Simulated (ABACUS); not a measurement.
# Electronic-structure run of Rh (part 2 of 2)

Rh (1 atom in the cell); Kohn-Sham DFT of a periodic cell, SOGGA, PseudoDojo NC SR 0.4.1 PBE standard, no spin polarisation (ABACUS 3.10.1); cutoff 1210.91 eV, 10×10×10 k-mesh, fermi-dirac of 0.05 eV. The structure derives from an entry of the Crystallography Open Database.

Geometry of the input (Å; fractional positions):
```
0.0000  1.8979  1.8979
1.8979  0.0000  1.8979
1.8979  1.8979  0.0000
Rh 0.0000  0.0000  0.0000
```

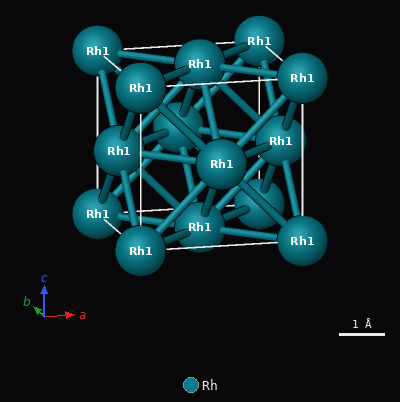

*The structure as given in the input (ball-and-stick view of the cell 4 times as large as that of the calculation, set on its symmetry axes, seen slightly off an axis; atoms are numbered from 1 in the order of the input).*

What the program printed, continued
```
 SETUP K-POINTS
                                    nspin = 1
                   Input type of k points = Monkhorst-Pack(Gamma)
                                   nkstot = 1000
                       right hand lattice = 1
(for reciprocal lattice: )
                             BRAVAIS TYPE = 2
                     BRAVAIS LATTICE NAME = 02. Cubic I (body-centered)
                                    ibrav = 2
                       right hand lattice = 1
(for k-lattice: )
                             BRAVAIS TYPE = 2
                     BRAVAIS LATTICE NAME = 02. Cubic I (body-centered)
                                    ibrav = 2
                       right hand lattice = 1
                        ROTATION MATRICES = 48
                               nkstot_ibz = 47
K-POINTS REDUCTION ACCORDING TO SYMMETRY
     IBZ    DIRECT_X    DIRECT_Y    DIRECT_Z  WEIGHT  ibz2bz
       1  0.00000000  0.00000000  0.00000000  0.0010       0
       2  0.10000000  0.10000000  0.10000000  0.0080       1
       3  0.20000000  0.20000000  0.20000000  0.0080       2
       4  0.30000000  0.30000000  0.30000000  0.0080       3
       5  0.40000000  0.40000000  0.40000000  0.0080       4
       6  0.50000000  0.50000000  0.50000000  0.0040       5
       7  0.10000000  0.10000000  0.00000000  0.0060      11
       8  0.20000000  0.20000000  0.10000000  0.0240      12
       9  0.30000000  0.30000000  0.20000000  0.0240      13
      10  0.40000000  0.40000000  0.30000000  0.0240      14
      11  0.50000000  0.50000000  0.40000000  0.0240      15
      12  0.50000000  0.40000000  0.40000000  0.0240      16
      13  0.40000000  0.30000000  0.30000000  0.0240      17
      14  0.30000000  0.20000000  0.20000000  0.0240      18
      15  0.10000000  0.10000000  0.20000000  0.0120      19
      16  0.20000000  0.20000000  0.00000000  0.0060      22
      17  0.30000000  0.30000000  0.10000000  0.0240      23
      18  0.40000000  0.40000000  0.20000000  0.0240      24
      19  0.50000000  0.50000000  0.30000000  0.0240      25
      20 -0.40000000  0.40000000  0.40000000  0.0240      26
      21  0.50000000  0.30000000  0.30000000  0.0240      27
      22  0.40000000  0.20000000  0.20000000  0.0120      28
      23  0.30000000  0.30000000  0.00000000  0.0060      33
      24  0.40000000  0.40000000  0.10000000  0.0240      34
      25  0.50000000  0.50000000  0.20000000  0.0240      35
      26 -0.30000000  0.40000000  0.40000000  0.0240      36
      27 -0.40000000  0.30000000  0.30000000  0.0120      37
      28  0.40000000  0.40000000  0.00000000  0.0060      44
      29  0.50000000  0.50000000  0.10000000  0.0240      45
      30 -0.20000000  0.40000000  0.40000000  0.0120      46
[... 17 further k points ...]

                               nkstot now = 47
[... K-POINTS DIRECT COORDINATES: 47 rows ...]

           k-point number in this process = 47
       minimum distributed K point number = 47
[... stars of the k points ...]

[... K-POINTS CARTESIAN COORDINATES: 47 rows ...]

[... K-POINTS DIRECT COORDINATES: 47 rows ...]

 SETUP PLANE WAVES FOR WAVE FUNCTIONS
     energy cutoff for wavefunc (unit:Ry) = 89
              fft grid for wave functions = [ 32, 32, 32 ]
                    number of plane waves = 1917
                         number of sticks = 199

 PARALLEL PW FOR WAVE FUNCTIONS
     PROC   COLUMNS(POT)             PW
        1             50            481
        2             49            477
        3             50            479
        4             50            480
 --------------- sum -------------------
        4            199           1917

 SETUP NONLOCAL PSEUDOPOTENTIALS IN PLANE WAVE BASIS
 Rh non-local projectors:
 projector 1 L=0
 projector 2 L=0
 projector 3 L=1
 projector 4 L=1
 projector 5 L=2
 projector 6 L=2
      TOTAL NUMBER OF NONLOCAL PROJECTORS = 18

 Init Non-Local PseudoPotential table :
 Init Non-Local-Pseudopotential done.

                                     npwx = 337

 Make real space PAO into reciprocal space.
       max mesh points in Pseudopotential = 1001
     dq(describe PAO in reciprocal space) = 0.01
                                    max q = 1136

 number of pseudo atomic orbitals for Rh is 4
WARNING: norm of atomic wavefunction # 3 of atomic type Rh is 0.999998, renormalized
WARNING: norm of atomic wavefunction # 4 of atomic type Rh is 0.999701, renormalized

 -------------------------------------------
 SELF-CONSISTENT
 -------------------------------------------
                                 init_chg = atomic

 PW ALGORITHM --------------- ION=   1  ELEC=   1--------------------------------
 Notice: Threshold on eigenvalues was too large.
 hsover_error=0.17 > DRHO=0.156303
 Origin diag ethr = 0.01
 New diag ethr = 0.000919427

 Density error is 0.156355049376
                          Error Threshold = 0.000919426846352
----------------------------------------------------------
     Energy           Rydberg                 eV
----------------------------------------------------------
 E_KohnSham     -234.0377793231      -3184.2473460605
 E_Harris       -238.0691417411      -3239.0968456484
 E_Fermi        1.7765945152         24.1718084425
----------------------------------------------------------

 PW ALGORITHM --------------- ION=   1  ELEC=   2--------------------------------

 Density error is 0.0506495693373
                          Error Threshold = 0.000919735584566
----------------------------------------------------------
     Energy           Rydberg                 eV
----------------------------------------------------------
 E_KohnSham     -234.0818145682      -3184.8464763072
 E_Harris       -231.8802129677      -3154.8921498145
 E_Fermi        1.6185008026         22.0208331323
----------------------------------------------------------

 PW ALGORITHM --------------- ION=   1  ELEC=   3--------------------------------

 Density error is 0.000299585855545
                          Error Threshold = 0.000297938643161
----------------------------------------------------------
     Energy           Rydberg                 eV
----------------------------------------------------------
 E_KohnSham     -234.0931157777      -3185.0002371501
 E_Harris       -234.2100331423      -3186.5909795035
 E_Fermi        1.6772583858         22.8202710658
----------------------------------------------------------

 PW ALGORITHM --------------- ION=   1  ELEC=   4--------------------------------

 Density error is 5.05834252702e-06
                          Error Threshold = 1.7622697385e-06
----------------------------------------------------------
     Energy           Rydberg                 eV
----------------------------------------------------------
 E_KohnSham     -234.0932167673      -3185.0016111842
 E_Harris       -234.0965671708      -3185.0471957626
 E_Fermi        1.6734861576         22.7689472670
----------------------------------------------------------

 PW ALGORITHM --------------- ION=   1  ELEC=   5--------------------------------

 Density error is 5.2479214147e-07
                          Error Threshold = 2.97549560413e-08
----------------------------------------------------------
     Energy           Rydberg                 eV
----------------------------------------------------------
 E_KohnSham     -234.0932170753      -3185.0016153753
 E_Harris       -234.0943360398      -3185.0168396683
 E_Fermi        1.6735126712         22.7693080036
----------------------------------------------------------

 PW ALGORITHM --------------- ION=   1  ELEC=   6--------------------------------

 Density error is 1.14180891685e-08
                          Error Threshold = 3.08701259688e-09
----------------------------------------------------------
     Energy           Rydberg                 eV
----------------------------------------------------------
 E_KohnSham     -234.0932171422      -3185.0016162853
 E_Harris       -234.0924865620      -3184.9916762319
 E_Fermi        1.6735028721         22.7691746799
----------------------------------------------------------

 PW ALGORITHM --------------- ION=   1  ELEC=   7--------------------------------

 Density error is 1.67472406639e-10
                          Error Threshold = 6.7165230403e-11
----------------------------------------------------------
     Energy           Rydberg                 eV
----------------------------------------------------------
 E_KohnSham     -234.0932171451      -3185.0016163245
 E_KS(sigma->0) -234.0927638790      -3184.9954493224
 E_Harris       -234.0933248740      -3185.0030820520
 E_band         -5.8958731366        -80.2174693427
 E_one_elec     -49.3973279349       -672.0851258893
 E_Hartree      37.3578590872        508.2797486677
 E_xc           -37.3245683984       -507.8268056086
 E_Ewald        -184.7282733668      -2513.3570994901
 E_entropy(-TS) -0.0009065323        -0.0123340042
 E_descf        0.0000000000         0.0000000000
 E_exx          0.0000000000         0.0000000000
 E_Fermi        1.6735190059         22.7693941915
----------------------------------------------------------

 charge density convergence is achieved
 final etot is -3185.0016163 eV
 EFERMI = 22.769394191 eV
The vacuum level is 22.056685301 eV

 STATE ENERGY(eV) AND OCCUPATIONS    NSPIN == 1
 1/47 kpoint (Cartesian) = 0.0000 0.0000 0.0000 (326 pws)
       1       -56.1682     0.00200000
       2       -23.6250     0.00200000
       3       -23.6250     0.00200000
       4       -23.6250     0.00200000
       5        14.5624     0.00200000
       6        19.5969     0.00200000
       7        19.5969     0.00200000
       8        19.5969     0.00200000
       9        21.7448     0.00200000
      10        21.7448     0.00200000
      11        38.7088        0.00000
      12        44.1881        0.00000
      13        44.1881        0.00000
      14        44.1881        0.00000
      15        49.6909        0.00000
      16        54.8328        0.00000
      17        54.8328        0.00000
      18        54.8328        0.00000
      19        61.2323        0.00000

 2/47 kpoint (Cartesian) = 0.026346 0.026346 0.026346 (328 pws)
       1       -56.1572      0.0160000
       2       -23.6991      0.0160000
       3       -23.6350      0.0160000
       4       -23.6350      0.0160000
       5        14.9582      0.0160000
       6        19.4280      0.0160000
       7        19.7467      0.0160000
       8        19.7467      0.0160000
       9        21.6672      0.0160000
      10        21.6672      0.0160000
      11        39.2590        0.00000
      12        42.3050        0.00000
      13        44.7593        0.00000
      14        44.7593        0.00000
      15        51.1322        0.00000
      16        53.6833        0.00000
      17        53.7109        0.00000
      18        53.7109        0.00000
      19        60.3304        0.00000

 3/47 kpoint (Cartesian) = 0.052691 0.052691 0.052691 (332 pws)
       1       -56.1283      0.0160000
       2       -23.8908      0.0160000
       3       -23.6612      0.0160000
       4       -23.6612      0.0160000
       5        15.9338      0.0160000
       6        19.2300      0.0160000
       7        19.9767      0.0160000
       8        19.9767      0.0160000
       9        21.6894      0.0160000
      10        21.6894      0.0160000
      11        39.2837        0.00000
      12        40.2758        0.00000
      13        46.2646        0.00000
      14        46.2646        0.00000
      15        49.1404        0.00000
      16        50.8683        0.00000
      17        50.8683        0.00000
      18        57.5348        0.00000
      19        59.8413        0.00000

 4/47 kpoint (Cartesian) = 0.079037 0.079037 0.079037 (331 pws)
       1       -56.0924      0.0160000
       2       -24.1235      0.0160000
       3       -23.6933      0.0160000
       4       -23.6933      0.0160000
       5        16.6007      0.0160000
       6        19.8739      0.0160000
       7        19.8739      0.0160000
       8        20.0141      0.0160000
       9        22.2427      0.0159996
      10        22.2427      0.0159996
      11        36.1903        0.00000
      12        39.8115        0.00000
      13        46.9962        0.00000
      14        46.9962        0.00000
      15        49.0268        0.00000
      16        49.0268        0.00000
      17        49.4476        0.00000
      18        60.1677        0.00000
      19        60.1677        0.00000

 5/47 kpoint (Cartesian) = 0.10538 0.10538 0.10538 (329 pws)
       1       -56.0631      0.0160000
       2       -24.3084      0.0160000
       3       -23.7191      0.0160000
       4       -23.7191      0.0160000
       5        16.5613      0.0160000
       6        19.6314      0.0160000
       7        19.6314      0.0160000
       8        21.9909      0.0160000
       9        22.9845    0.000213657
      10        22.9845    0.000213657
      11        33.0354        0.00000
      12        38.6436        0.00000
      13        44.9231        0.00000
      14        44.9231        0.00000
      15        50.5751        0.00000
      16        50.5751        0.00000
      17        52.4555        0.00000
      18        60.9712        0.00000
      19        60.9712        0.00000

 6/47 kpoint (Cartesian) = 0.13173 0.13173 0.13173 (334 pws)
       1       -56.0519     0.00800000
       2       -24.3782     0.00800000
       3       -23.7290     0.00800000
       4       -23.7290     0.00800000
       5        16.4778     0.00800000
       6        19.5258     0.00800000
       7        19.5258     0.00800000
       8        23.2701    3.58172e-07
       9        23.3201    1.31646e-07
      10        23.3201    1.31646e-07
      11        31.3642    1.77503e-77
      12        38.1815        0.00000
      13        44.0521        0.00000
      14        44.0521        0.00000
      15        51.3148        0.00000
      16        51.3148        0.00000
      17        54.8086        0.00000
      18        60.9683        0.00000
      19        61.5436        0.00000

[... levels at 41 further k points ...]

------------------------------------------------------------------------------------------
 TOTAL-FORCE (eV/Angstrom)
------------------------------------------------------------------------------------------
                       Rh1         0.0000000000         0.0000000000         0.0000000000
------------------------------------------------------------------------------------------

----------------------------------------------------------------
 TOTAL-STRESS (KBAR)
----------------------------------------------------------------
       -60.4947995173         0.0000000000        -0.0000000000
         0.0000000000       -60.4947995173        -0.0000000000
         0.0000000000        -0.0000000000       -60.4947995173
----------------------------------------------------------------
 TOTAL-PRESSURE: -60.494800 KBAR

 --------------------------------------------
 !FINAL_ETOT_IS -3185.0016163245340977 eV
 --------------------------------------------
```

Standard output
```
ABACUS v3.10.1

               Atomic-orbital Based Ab-initio Computation at UStc

 dft_functional readin is: GGA_X_SOGGA+GGA_C_PBE
 dft_functional in pseudopot file is: PBE
 Please make sure this is what you need

%%%%%%%%%%%%%%%%%%%%%%%%%%%%%%%%%%%%%%%%%%%%%%%%%%%%%%%%%%%%%%%%%%%%%%%%%%%%%%%%%%%%%%%%%%%%%%%%%%%%%%%%%
 Warning: the number of valence electrons in pseudopotential > 9 for Rh: [Kr] 4d8 5s1
 Pseudopotentials with additional electrons can yield (more) accurate outcomes, but may be less efficient.
 If you're confident that your chosen pseudopotential is appropriate, you can safely ignore this warning.
%%%%%%%%%%%%%%%%%%%%%%%%%%%%%%%%%%%%%%%%%%%%%%%%%%%%%%%%%%%%%%%%%%%%%%%%%%%%%%%%%%%%%%%%%%%%%%%%%%%%%%%%%

 UNIFORM GRID DIM        : 32 * 32 * 32
 UNIFORM GRID DIM(BIG)   : 32 * 32 * 32
func,idGGA_X_SOGGA 150
func,idGGA_C_PBE 130
 ---------------------------------------------------------
 Self-consistent calculations for electrons
 ---------------------------------------------------------
 SPIN    KPOINTS         PROCESSORS  THREADS
 1       47              4           4
 ---------------------------------------------------------
 Use plane wave basis
 ---------------------------------------------------------
 ELEMENT NATOM       XC
 Rh      1
 ---------------------------------------------------------
 Initial plane wave basis and FFT box
 ---------------------------------------------------------
 -------------------------------------------
 SELF-CONSISTENT :
 -------------------------------------------
 START CHARGE      : atomic
 ITER       ETOT/eV          EDIFF/eV         DRHO
 DA1     -3.18424735e+03   0.00000000e+00   1.5636e-01
 DA2     -3.18484648e+03  -5.99130247e-01   5.0650e-02
 DA3     -3.18500024e+03  -1.53760843e-01   2.9959e-04
 DA4     -3.18500161e+03  -1.37403408e-03   5.0583e-06
 DA5     -3.18500162e+03  -4.19105707e-06   5.2479e-07
 DA6     -3.18500162e+03  -9.10053179e-07   1.1418e-08
 DA7     -3.18500162e+03  -3.92033616e-08   1.6747e-10
----------------------------------------------------------------
 TOTAL-STRESS (KBAR)
----------------------------------------------------------------
       -60.4947995173         0.0000000000        -0.0000000000
         0.0000000000       -60.4947995173        -0.0000000000
         0.0000000000        -0.0000000000       -60.4947995173
----------------------------------------------------------------
 TOTAL-PRESSURE: -60.494800 KBAR
```

Hardware: 4 MPI ranks of Intel Xeon Platinum 8375C (Ice Lake). The host was shared with other jobs.
